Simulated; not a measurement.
## Two runs on Al$_{2}$O$_{3}$

System: Al$_{2}$O$_{3}$ (10 atoms in the cell).
Method of run A: DFT r2SCAN, scalar-relativistic, plane waves, PAW, no spin polarisation.

The structure derives from a Materials Project entry. Text and figures count atoms from 1; the logs count them from 0 in places.

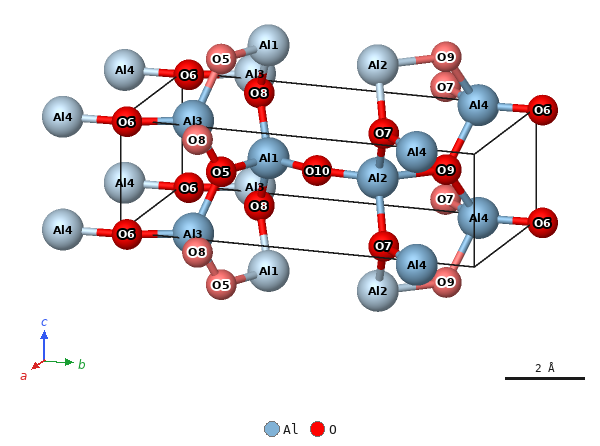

**Figure 1.** The input geometry (ball-and-stick view of the cell of the calculation, seen slightly off an axis; neighbours outside the cell are drawn fainter; atoms are numbered from 1 in the order of the input). An atom can appear more than once, as a periodic image. Near neighbours in the periodic cell (some may lie outside the picture): Al has 4 O at 1.69 to 1.91 Å; O has 3 Al at 1.73 to 1.91 Å; O has 2 Al at 1.69 to 1.70 Å.

Input file, run A:
```yaml
crystal:
  lattice:
    - [4.6289548192, 0.0, 0.0]
    - [0.0, 9.6087998593, 0.0]
    - [0.0, 0.0, 2.9954281786]
  atoms:
    - { symbol: Al, position: [0.3963792996, 0.3129033937, 0.5] }
    - { symbol: Al, position: [0.5664638534, 0.6513036413, 0.5] }
    - { symbol: Al, position: [0.8963792996, 0.1870966063, 0.0] }
    - { symbol: Al, position: [0.0664638534, 0.8486963587, 0.0] }
    - { symbol: O, position: [0.7446452008, 0.2398712852, 0.5] }
    - { symbol: O, position: [0.0386658518, 0.0250561759, 0.0] }
    - { symbol: O, position: [0.7793521696, 0.705330823, 0.0] }
    - { symbol: O, position: [0.2446452008, 0.2601287148, 0.0] }
    - { symbol: O, position: [0.2793521696, 0.794669177, 0.5] }
    - { symbol: O, position: [0.5386658518, 0.4749438241, 0.5] }
basis:
  ecutwfc: 500
kpoints:
  mp_grid: { grid: [6, 4, 8] }
hamiltonian:
  xc: r2scan
scf:
  occupations: { method: gaussian, width: 0.05 }
output:
  forces: true
  stress: true
  eigenvalues: true
```

Command:
```bash
dft run input.yaml --threads 2 --pin off --max-ram 5120MiB --backend cpu --events-out ev --progress --plain --runs-dir out
```

Hardware: 2 threads of Intel Xeon (Sapphire Rapids), 64 GiB of memory available, shared host.

Output, shortened to warnings, some set-up lines, iterations and results (run A):
```
Basis set: ecut = 500 eV, 3421 PW (Γ), exchange–correlation on 144×288×96 points (64 copies of the dense FFT grid, shifted against one another)
Symmetry: 4 space group operations
k-points: 60 of 192 (time reversal used)
Initial density: superposition of atomic densities (neutral atoms: chi_scale 0, normalization atom), corrected by the library's trained network
[...]
SCF iter   1: F=—  HF=-5587.285876 eV  |F-HF|=—  |Δ(HF+E_count)|=         —  Δρ=7.22e-3  dr2=8.07e-2  dr2_τ=6.21e-1  ethr=1.77e-3  ⟨swp⟩=6.8  Hψ=10553  notcnv=0  defer=68
SCF iter   2: F=—  HF=-5587.577440 eV  |F-HF|=—  |Δ(HF+E_count)|=   2.92e-1  Δρ=4.41e-3  dr2=1.51e-2  dr2_τ=2.34e-3  ethr=1.68e-4  ⟨swp⟩=3.0  Hψ=4660  notcnv=0  defer=208
SCF iter   3: F=—  HF=-5587.575630 eV  |F-HF|=—  |Δ(HF+E_count)|=   1.81e-3  Δρ=1.43e-3  dr2=2.51e-3  dr2_τ=2.87e-4  ethr=3.14e-5  ⟨swp⟩=2.8  Hψ=3180  notcnv=0  defer=88
SCF iter   4: F=—  HF=-5587.575217 eV  |F-HF|=—  |Δ(HF+E_count)|=   4.13e-4  Δρ=4.85e-4  dr2=2.26e-4  dr2_τ=5.02e-5  ethr=5.24e-6  ⟨swp⟩=2.0  Hψ=3012  notcnv=0  defer=88
SCF iter   5: F=—  HF=-5587.575190 eV  |F-HF|=—  |Δ(HF+E_count)|=   2.67e-5  Δρ=1.34e-4  dr2=1.95e-5  dr2_τ=2.11e-6  ethr=4.72e-7  ⟨swp⟩=2.3  Hψ=3095  notcnv=0  defer=88
SCF iter   6: F=—  HF=-5587.575199 eV  |F-HF|=—  |Δ(HF+E_count)|=   9.18e-6  Δρ=5.15e-5  dr2=3.29e-6  dr2_τ=3.36e-7  ethr=4.07e-8  ⟨swp⟩=2.0  Hψ=2794  notcnv=0  defer=88
SCF iter   7: F=—  HF=-5587.575199 eV  |F-HF|=—  |Δ(HF+E_count)|=   3.20e-7  Δρ=1.40e-5  dr2=2.45e-7  dr2_τ=2.82e-8  ethr=6.85e-9  ⟨swp⟩=2.0  Hψ=2994  notcnv=0  defer=88
SCF iter   8: F=-5587.575199 eV  HF=-5587.575199 eV  |F-HF|=3.81e-8  |Δ(HF+E_count)|=   1.07e-7  Δρ=7.18e-6  dr2=8.24e-8  dr2_τ=3.49e-9  ethr=2.08e-10  ⟨swp⟩=8.1  Hψ=8424  …
SCF 1 converged in 8 iterations: F = -5587.575199 eV  dr2 = 8.24e-8
SCF converged after 8 iterations
Free energy (F): -5587.575199 eV
Harris-Foulkes:  -5587.575199 eV  (|F-HF|=3.81e-8)
Internal energy: -5587.575199 eV  (E = F + TS)
E sigma→0 (E₀):  -5587.575199 eV
Fermi energy:    4.813446 eV
--- Per-component energies (eV) ---
  E_band       = -204.778644
  E_kinetic    = 1176.406482
  E_local      = -3050.968056  (includes V_loc(G=0)·N_el)
  E_nonlocal   = 322.176212
  E_hartree    = 1155.359709
  E_xc         = -594.016960
  E_vxc        = -770.318664  (∫ρ·V_xc dr)
  E_paw        = -2857.379150  (= ΣΔE_a)
  E_vpaw       = -241.308120  (= ΣTr[D̂ρ^β])
  E_aug_tail   = 0.006320  (compensation charges beyond the density's cutoff)
  E_vtau       = 48.491527  (kinetic-family band-sum trace: ∫τ·v_τ [+ j·A + Jᵃ·Aᵃ] dr)
  E_ewald      = -1738.727678
  E_core_change = -0.432078  (= ΣΔE_core)
  E_smearing   = -0.000000  (= −TS)
  E_closure    = 0.000000  (closes the sum)
  Σ components = -5587.575199   (vs F -5587.575199, Δ=0.00e0)
--- Forces (eV/Å), atoms counted from 1 ---
  atom   1  Al     1.02796820     1.85240480    -0.00000000
  atom   2  Al     1.07538874     1.40166299    -0.00000000
  atom   3  Al     1.02796820    -1.85240480    -0.00000000
  atom   4  Al     1.07538874    -1.40166299    -0.00000000
  atom   5  O     -0.20975236    -1.11558485     0.00000000
  atom   6  O     -1.30138811    -1.65857650     0.00000000
  atom   7  O     -0.59226176     0.90694663     0.00000000
  atom   8  O     -0.20975236     1.11558485     0.00000000
  atom   9  O     -0.59226176    -0.90694663     0.00000000
  atom  10  O     -1.30138811     1.65857650     0.00000000
  max |Σ_I F_I| component: 9.06e-5 eV/Å
--- Stress (GPa, compression-positive) ---
       -0.879914       0.000000       0.000000
        0.000000      -2.786830       0.000000
        0.000000       0.000000       2.098852
  P = ⅓ Tr σ = -0.5226 GPa (-5.226 kbar)
```

The input of run B differs as follows (lines with − go, lines with + come):
```diff
-    - { symbol: Al, position: [0.3963792996, 0.3129033937, 0.5] }
-    - { symbol: Al, position: [0.5664638534, 0.6513036413, 0.5] }
-    - { symbol: Al, position: [0.8963792996, 0.1870966063, 0.0] }
-    - { symbol: Al, position: [0.0664638534, 0.8486963587, 0.0] }
-    - { symbol: O, position: [0.7446452008, 0.2398712852, 0.5] }
-    - { symbol: O, position: [0.0386658518, 0.0250561759, 0.0] }
-    - { symbol: O, position: [0.7793521696, 0.705330823, 0.0] }
-    - { symbol: O, position: [0.2446452008, 0.2601287148, 0.0] }
-    - { symbol: O, position: [0.2793521696, 0.794669177, 0.5] }
-    - { symbol: O, position: [0.5386658518, 0.4749438241, 0.5] }
+    - { symbol: Al, position: [0.4288915407, 0.344222238, 0.5] }
+    - { symbol: Al, position: [0.5989760945, 0.6826224856, 0.5] }
+    - { symbol: Al, position: [0.9288915407, 0.155777762, 0.0] }
+    - { symbol: Al, position: [0.0989760945, 0.8173775144, 0.0] }
+    - { symbol: O, position: [0.7236475017, 0.2096483807, 0.5] }
+    - { symbol: O, position: [-0.0289993889, -0.0187921319, 0.0] }
+    - { symbol: O, position: [0.7583544705, 0.7355537275, 0.0] }
+    - { symbol: O, position: [0.2236475017, 0.2903516193, 0.0] }
+    - { symbol: O, position: [0.2583544705, 0.7644462725, 0.5] }
+    - { symbol: O, position: [0.4710006111, 0.5187921319, 0.5] }
```

What does this change do to the results?

With the same functional and potentials, run B lies 76.0 meV per atom lower. The gap on the mesh goes from 3.57 to 3.80 eV. The pressure goes from −0.52 to −0.35 GPa. The largest force goes from 2.119 to 1.570 eV/Å. The number of SCF iterations is the same.

Output, shortened to warnings, some set-up lines, iterations and results (run B):
```
Basis set: ecut = 500 eV, 3421 PW (Γ), exchange–correlation on 144×288×96 points (64 copies of the dense FFT grid, shifted against one another)
Symmetry: 4 space group operations
k-points: 60 of 192 (time reversal used)
Initial density: superposition of atomic densities (neutral atoms: chi_scale 0, normalization atom), corrected by the library's trained network
[...]
SCF iter   1: F=—  HF=-5588.044484 eV  |F-HF|=—  |Δ(HF+E_count)|=         —  Δρ=6.80e-3  dr2=6.87e-2  dr2_τ=6.22e-1  ethr=1.77e-3  ⟨swp⟩=6.9  Hψ=10614  notcnv=0  defer=53
SCF iter   2: F=—  HF=-5588.337151 eV  |F-HF|=—  |Δ(HF+E_count)|=   2.93e-1  Δρ=4.22e-3  dr2=1.41e-2  dr2_τ=2.00e-3  ethr=1.43e-4  ⟨swp⟩=3.0  Hψ=4716  notcnv=0  defer=196
SCF iter   3: F=—  HF=-5588.335334 eV  |F-HF|=—  |Δ(HF+E_count)|=   1.82e-3  Δρ=1.25e-3  dr2=2.03e-3  dr2_τ=2.47e-4  ethr=2.94e-5  ⟨swp⟩=2.6  Hψ=3161  notcnv=0  defer=76
SCF iter   4: F=—  HF=-5588.334996 eV  |F-HF|=—  |Δ(HF+E_count)|=   3.37e-4  Δρ=4.53e-4  dr2=1.99e-4  dr2_τ=4.14e-5  ethr=4.22e-6  ⟨swp⟩=2.0  Hψ=3044  notcnv=0  defer=76
SCF iter   5: F=—  HF=-5588.334972 eV  |F-HF|=—  |Δ(HF+E_count)|=   2.44e-5  Δρ=1.23e-4  dr2=2.02e-5  dr2_τ=1.83e-6  ethr=4.16e-7  ⟨swp⟩=2.0  Hψ=3056  notcnv=0  defer=76
SCF iter   6: F=—  HF=-5588.334977 eV  |F-HF|=—  |Δ(HF+E_count)|=   4.90e-6  Δρ=4.42e-5  dr2=2.67e-6  dr2_τ=2.23e-7  ethr=4.22e-8  ⟨swp⟩=2.1  Hψ=2893  notcnv=0  defer=76
SCF iter   7: F=—  HF=-5588.334977 eV  |F-HF|=—  |Δ(HF+E_count)|=   4.33e-8  Δρ=1.50e-5  dr2=2.79e-7  dr2_τ=3.40e-8  ethr=5.56e-9  ⟨swp⟩=2.0  Hψ=3037  notcnv=0  defer=76
SCF iter   8: F=-5588.334977 eV  HF=-5588.334977 eV  |F-HF|=3.32e-8  |Δ(HF+E_count)|=   1.01e-7  Δρ=6.91e-6  dr2=7.72e-8  dr2_τ=3.24e-9  ethr=2.08e-10  ⟨swp⟩=8.2  Hψ=8408  …
SCF 1 converged in 8 iterations: F = -5588.334977 eV  dr2 = 7.72e-8
SCF converged after 8 iterations
Free energy (F): -5588.334977 eV
Harris-Foulkes:  -5588.334977 eV  (|F-HF|=3.32e-8)
Internal energy: -5588.334977 eV  (E = F + TS)
E sigma→0 (E₀):  -5588.334977 eV
Fermi energy:    4.857432 eV
--- Per-component energies (eV) ---
  E_band       = -207.906724
  E_kinetic    = 1177.372148
  E_local      = -3033.888849  (includes V_loc(G=0)·N_el)
  E_nonlocal   = 322.337974
  E_hartree    = 1145.078048
  E_xc         = -594.283983
  E_vxc        = -770.673581  (∫ρ·V_xc dr)
  E_paw        = -2857.752525  (= ΣΔE_a)
  E_vpaw       = -241.761172  (= ΣTr[D̂ρ^β])
  E_aug_tail   = 0.006273  (compensation charges beyond the density's cutoff)
  E_vtau       = 48.529248  (kinetic-family band-sum trace: ∫τ·v_τ [+ j·A + Jᵃ·Aᵃ] dr)
  E_ewald      = -1746.771985
  E_core_change = -0.432078  (= ΣΔE_core)
  E_smearing   = -0.000000  (= −TS)
  E_closure    = -0.000000  (closes the sum)
  Σ components = -5588.334977   (vs F -5588.334977, Δ=0.00e0)
--- Forces (eV/Å), atoms counted from 1 ---
  atom   1  Al    -0.75419628    -1.13691377     0.00000000
  atom   2  Al    -0.72355154    -1.39321602     0.00000000
  atom   3  Al    -0.75419628     1.13691377     0.00000000
  atom   4  Al    -0.72355154     1.39321602     0.00000000
  atom   5  O      0.39128092     0.71357254    -0.00000000
  atom   6  O      0.90797143     1.17875212    -0.00000000
  atom   7  O      0.17852365    -0.79735695    -0.00000000
  atom   8  O      0.39128092    -0.71357254    -0.00000000
  atom   9  O      0.17852365     0.79735695    -0.00000000
  atom  10  O      0.90797143    -1.17875212    -0.00000000
  max |Σ_I F_I| component: 5.64e-5 eV/Å
--- Stress (GPa, compression-positive) ---
       -0.460793       0.000000       0.000000
        0.000000      -1.801260       0.000000
        0.000000       0.000000       1.198552
  P = ⅓ Tr σ = -0.3545 GPa (-3.545 kbar)
```

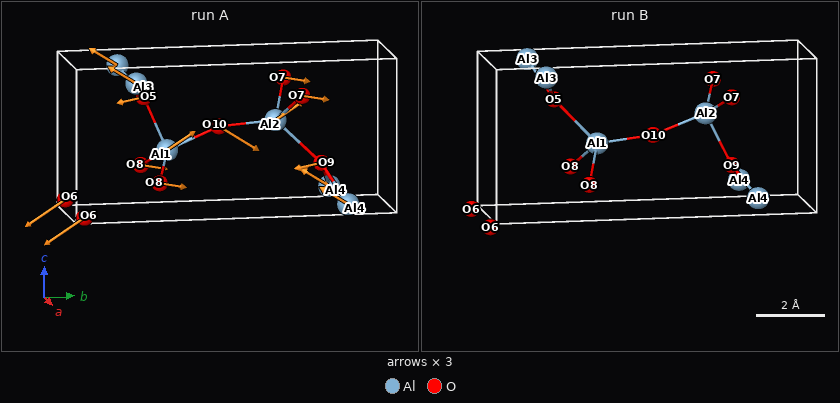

**Figure 2.** The two input geometries at one scale (ball-and-stick view of the cell of the calculation, set on other vectors, seen slightly off an axis). The orange arrows on the first give the shifts of the atoms relative to the cell, with their mean removed, magnified 3 times. The largest moves, 0.50 Å, are those of O6 and O10. Largest moves by element: O 0.50 Å, Al 0.36 Å. (The mean shift of all atoms is removed.) The cell stays as it was. Among the contacts that change: Al2–O9 1.914 → 1.762 Å, Al1–O5 1.758 → 1.880 Å, Al2–O7 1.866 → 1.745 Å, Al1–O8 1.730 → 1.848 Å.

The two runs side by side:

| quantity | run A | run B |
| --- | --- | --- |
| outcome | converged | converged |
| free energy per atom (eV) | −558.7575 | −558.8335 |
| gap on the mesh (eV) | 3.57 | 3.80 |
| pressure (GPa) | −0.52 | −0.35 |
| largest force (eV/Å) | 2.119 | 1.570 |
| SCF iterations | 8 | 8 |
| irreducible k-points | 60 | 60 |
| plane waves at Γ | 3421 | 3421 |
| wall time (shared host) | 23 s | 26 s |
